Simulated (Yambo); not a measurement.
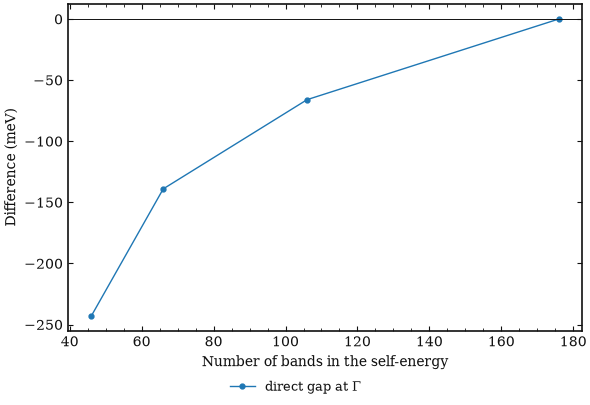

G0W0 gaps of wurtzite GaN, space group P6_3mc (No. 186), 4 atoms in the cell (a = 3.180 Å, c = 5.166 Å (hexagonal axes)) as the number of bands in the self-energy is raised, all else fixed. The plot shows differences from the last run. Method: PBE, PseudoDojo 0.4 SR PBE stringent, no spin polarisation, no spin-orbit coupling, 3×3×4 k mesh, 1551 eV cutoff, fixed occupations (Yambo); in the last run, G0W0 with frequency dependence of W plasmon pole, bands in the response 176, bands in the self-energy 176, cutoff of the response matrix 12 Ry and cutoff of exchange and Vxc 114 Ry.

**How well are these gaps converged with the number of bands in the self-energy?**

The direct gap at Γ starts −243 meV from the last run and still moves by 66 meV in the last step, from 106 to 176. This holds at the response cutoff of these runs; a larger one needs more bands.

```
number of bands in the self-energy  direct gap at Γ (eV)
                                46                 2.644
                                66                 2.748
                               106                 2.821
                               176                 2.887
```

The k mesh is coarse (spacing up to 0.76 Å⁻¹), so the values aren't converged. The settings that aren't varied aren't converged either.

Time and hardware: 4 timed runs behind this (inputs of 4 atoms) took 27 s to 11 min of wall time each, on one thread of Arm Neoverse V1. The hosts were shared with other jobs. The ground-state runs before Yambo's aren't counted.
